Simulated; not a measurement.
```
Ta Se
1.0
     3.42531    0.00000    0.00000
    -1.71266    2.96641    0.00000
     0.00000    0.00000   12.36344
Ta Se
2 4
Cartesian
  0.0000 0.0000 3.0909
  0.0000 0.0000 9.2726
  0.0000 1.9776 1.4126
  1.7127 0.9888 7.5944
  0.0000 1.9776 4.7691
  1.7127 0.9888 10.9508
```

Space group P6₃/mmc.

Level of theory: DFT PBE+D3(BJ), scalar-relativistic, plane waves, PAW.

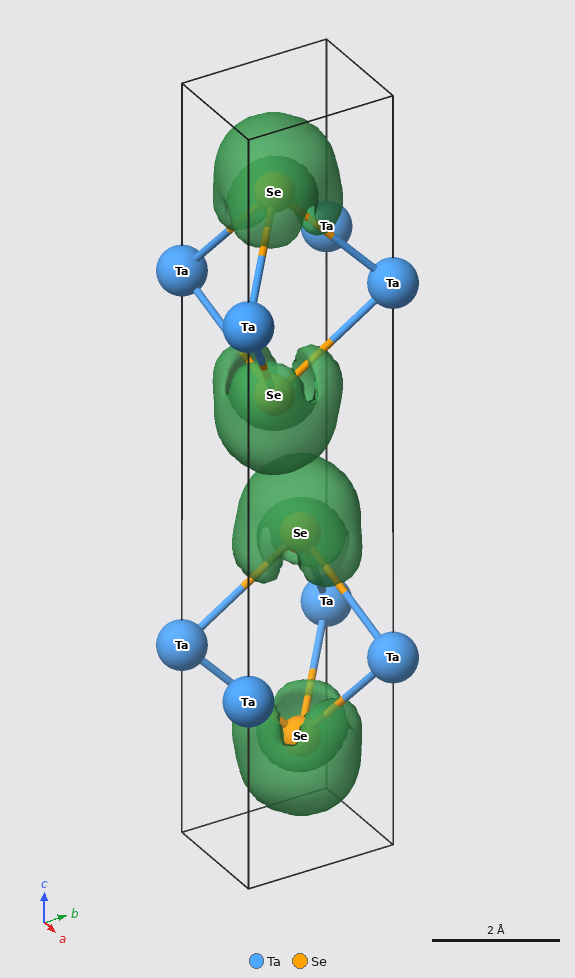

TaSe2. Isosurface of the ELF at 0.75 (green), seen slightly off an axis. Core shells and regions of very low density are left out. Sticks mark near contacts.

In a PAW calculation such maps are meaningful between the atoms, not at the nuclei.

Identify the bonds, lone pairs and shells in this picture.

Answer. The ELF exceeds this value in four regions wrapped around Se (the valence shell of each), counted in one cell of 6 atoms. Any copies at cell faces, edges or corners count once.

Values along some short contacts:
Ta–Se (2.59 Å): the ELF is about 0.50 at the midpoint.

Metal or insulator at this level of theory?

Answer. It has no gap at the Fermi level in this calculation; for some compounds with open d or f shells that is a failure of the functional, or of the magnetic order tried, and not a property.

Timing: a run of the PBE+D3(BJ) cell relaxation behind this (6 atoms in its input) needed 2.8 min on one thread of Intel Xeon Platinum 8259CL (Skylake/Cascade Lake). Launch command: `dft run input.yaml --threads 1 --pin off --max-ram 2560MiB --backend cpu --events-out ev --progress --plain --runs-dir out`. The host was shared with other jobs. The program was a development build.
